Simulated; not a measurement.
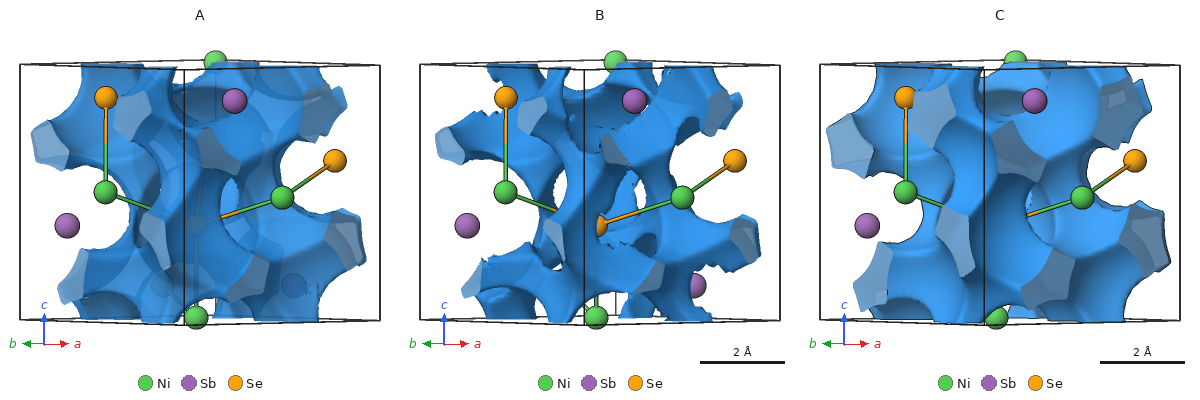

Three surfaces of the space that a probe's centre can reach in NiSbSe (P2_13), computed for probe radii of 0.20, 0.30, 0.40 Å, in shuffled order. Pale faces close the region where the drawn box cuts it.

Hard-sphere model; covalent radii (Cordero): Ni 1.24 Å, Sb 1.39 Å, Se 1.20 Å.

The cell is taken from the end point of a relaxation in a fixed cell with DFT PBE, scalar-relativistic, plane waves, PAW.

```cif
data_structure
_symmetry_space_group_name_H-M 'P2_13'
_symmetry_Int_Tables_number 198
_cell_length_a 6.0868
_cell_length_b 6.0868
_cell_length_c 6.0868
_cell_angle_alpha 90.000
_cell_angle_beta 90.000
_cell_angle_gamma 90.000
_cell_volume 225.51
loop_
_atom_site_label
_atom_site_type_symbol
_atom_site_symmetry_multiplicity
_atom_site_Wyckoff_symbol
_atom_site_fract_x
_atom_site_fract_y
_atom_site_fract_z
_atom_site_occupancy
Ni1 Ni 4 a 0.99006 0.99006 0.99006 1
Sb1 Sb 4 a 0.63160 0.63160 0.63160 1
Se1 Se 4 a 0.37503 0.37503 0.37503 1
```

Which panel belongs to which radius, and what does each show?

C: 0.20 Å, a three-dimensional network, 32 % of the volume. A: 0.30 Å, a three-dimensional network, 22 % of the volume. B: 0.40 Å, a three-dimensional network, 13 % of the volume. The larger the probe, the smaller the space left to it.

Run time: the PBE relaxation behind this (12 atoms in its input) took 2.7 min on 2 threads of Arm Neoverse V2. Command: `dft run input.yaml --threads 2 --pin off --max-ram 5120MiB --backend cpu --events-out ev --progress --plain --runs-dir out`. The host was shared, and the program was a development build.
